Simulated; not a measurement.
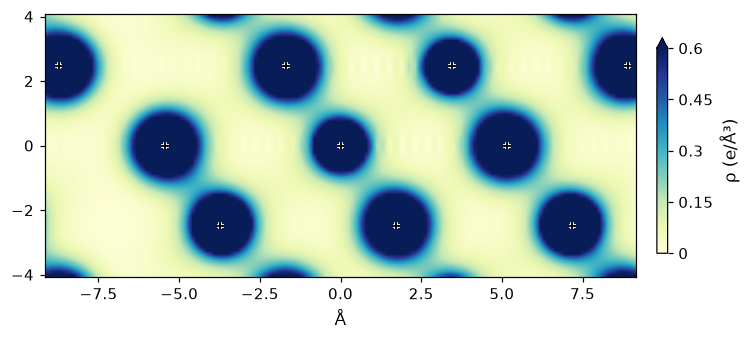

The valence pseudo-density on a plane through atoms (crosses mark nuclei in the plane).

The calculation used DFT PBE, scalar-relativistic, plane waves, PAW.

Candidates:
A. Ge₂Sb₂Te₅, a = 4.29 Å, b = 4.29 Å, c = 17.63 Å, α = 90.00°, β = 90.00°, γ = 120.00°. Space group P-3m1; a cell that goes back to a database of computed crystals (as listed there, or changed since), not necessarily the ambient phase.
B. PbI₂, a = 4.68 Å, b = 4.68 Å, c = 15.41 Å, α = 90.00°, β = 90.00°, γ = 120.00°. Space group P6₃mc.
C. SnCl₂, a = 8.15 Å, b = 4.29 Å, c = 10.60 Å, α = 90.00°, β = 90.00°, γ = 90.00°. Space group Pnma.

Q: Which system is this?

A: Candidate A: Ge₂Sb₂Te₅ on the (110) plane of the conventional cell, which holds Ge, Sb and Te. Ge–Te (3.00 Å): ρ at the midpoint is about 0.26 e/Å³. Sb–Te (3.01 Å): ρ is about 0.31 e/Å³ halfway.

Wall times: PBE single point (6 atoms), 79 s; PBE cell relaxation (2 runs, 9 to 12 atoms), 80 s to 3.4 min each. They ran on 4 threads of Arm Neoverse V1. The times give a sense of scale, and aren't a controlled comparison. The hosts were shared, so the times are rough. The program was a development build.
